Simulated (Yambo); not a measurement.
System: rocksalt BaO, space group Fm-3m, 2 atoms in the primitive cell; cubic a = 5.500 Å. Starting point: PBEsol, PseudoDojo 0.4.1 SR PBEsol standard, no spin polarisation, no spin-orbit coupling, 6×6×6 k mesh, 1143 eV cutoff, fixed occupations (Yambo 5.3.0). Many-body step: HF with cutoff of exchange and Vxc 84 Ry.

In PBEsol the smallest gap over these k points is 1.83 eV, with direct gaps of 1.83 eV at X and 3.93 eV at Γ.

What does HF give?

Over the k points that were corrected, the smallest gap goes from 1.83 eV in PBEsol (direct at X) to 10.98 eV in HF (direct at X), a change of +9.15 eV (+500 %). Counted from the valence top, the lowest empty level moves by +9.15 eV at X and +9.20 eV at Γ: a spread of 0.05 eV on a mean of 9.18 eV, so one scissor shift describes this level well. Only two empty levels a point were corrected, so a higher one could drop under them. The top filled level also moves against the valence top, by −0.30 eV at Γ.

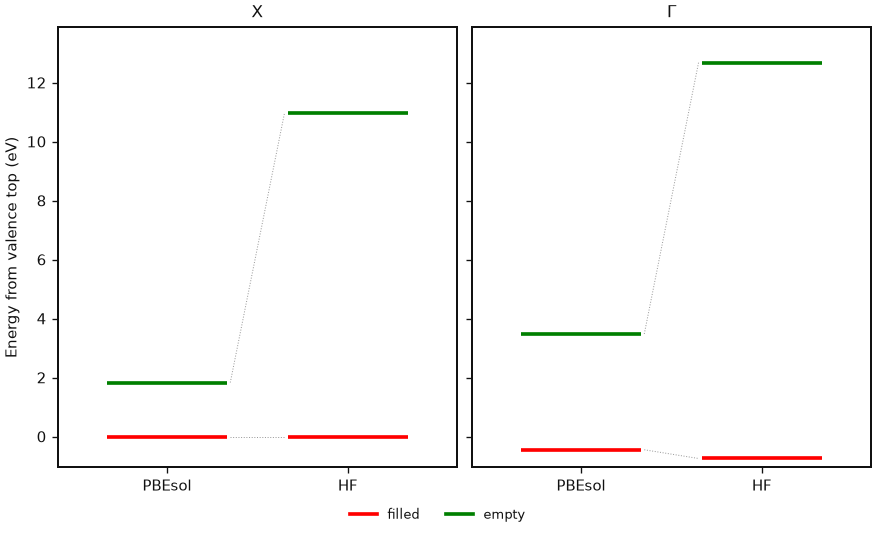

Levels at X and Γ in PBEsol and in HF, each set counted from its own valence top. Only the states that were corrected are drawn, so degenerate partners can be missing.

```
k point  PBEsol direct gap (eV)  HF direct gap (eV)
      X                    1.83               10.98
      Γ                    3.93               13.43
```

Hartree-Fock has no screening and overstates gaps by far. This release of the barium file is off. Spin-orbit coupling is left out, which matters for Ba. The k mesh is thin for exact exchange.

Timing: the Yambo run behind this (2 atoms in its input) needed 1.4 s of wall time on one thread of Intel Xeon 6975P-C (Granite Rapids). The host was shared, so the time is rough. The ground-state run before it isn't counted.
